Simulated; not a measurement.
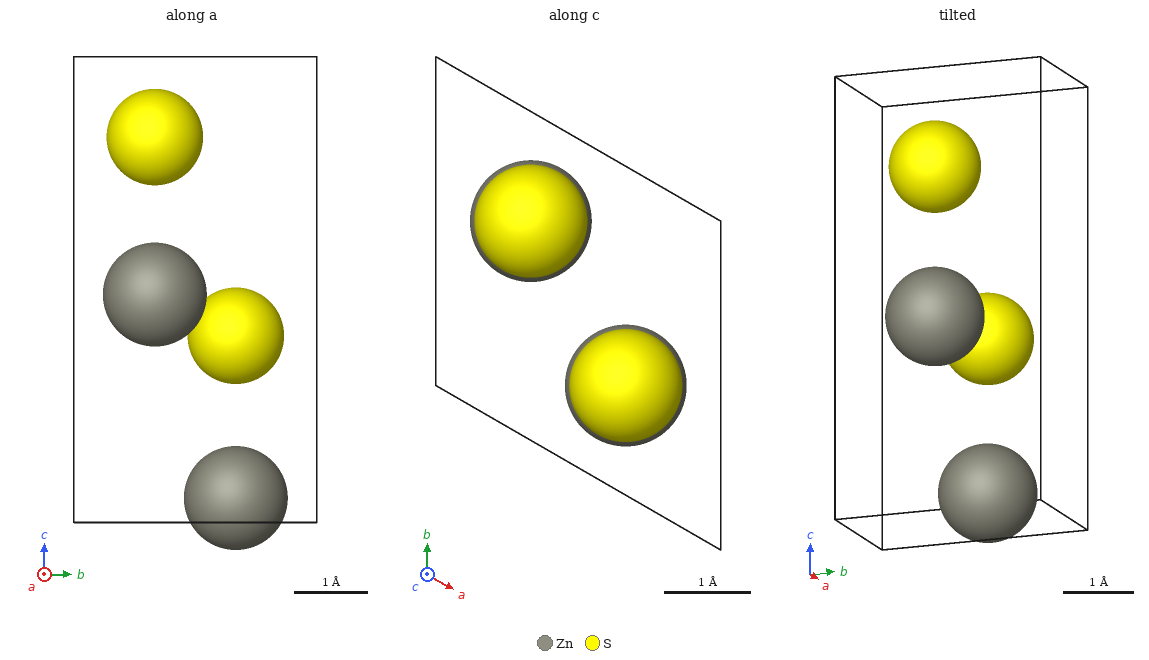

An orthographic spheres-only view of the structure, along the a axis, along the c axis and slightly off an axis. The lines enclose the conventional unit cell; boundary atoms appear with their images.

Edges and angles: a = 3.865 Å, b = 3.865 Å, c = 6.416 Å, α = 90.00°, β = 90.00°, γ = 120.00°.

Find the formula by counting the atoms in the cell.

Answer. ZnS. The cell holds 2 Zn, 2 S, counting shared atoms by their share.

State the space group and its number.

Answer. P3m1 (No. 156), with Zn on 1b, Zn on 1c, S on 1b and S on 1c.

The initial geometry was a structure as deposited in the Crystallography Open Database. The cell was then strained or its atoms displaced on purpose. The program was used for an electronic-structure calculation on it.

At this level of theory the cell isn't at rest (force components up to 3.7 eV/Å), so its distances can differ from those at equilibrium, the more so the softer the solid.

Timing: the PBEsol single point behind this (4 atoms in its input) needed 25 s of wall time on one thread (processor not recorded). Command: `dft run input.yaml --threads 1 --pin off --max-ram 1331MiB --backend cpu --events-out ev --progress --plain --runs-dir out`. The program was a development build.
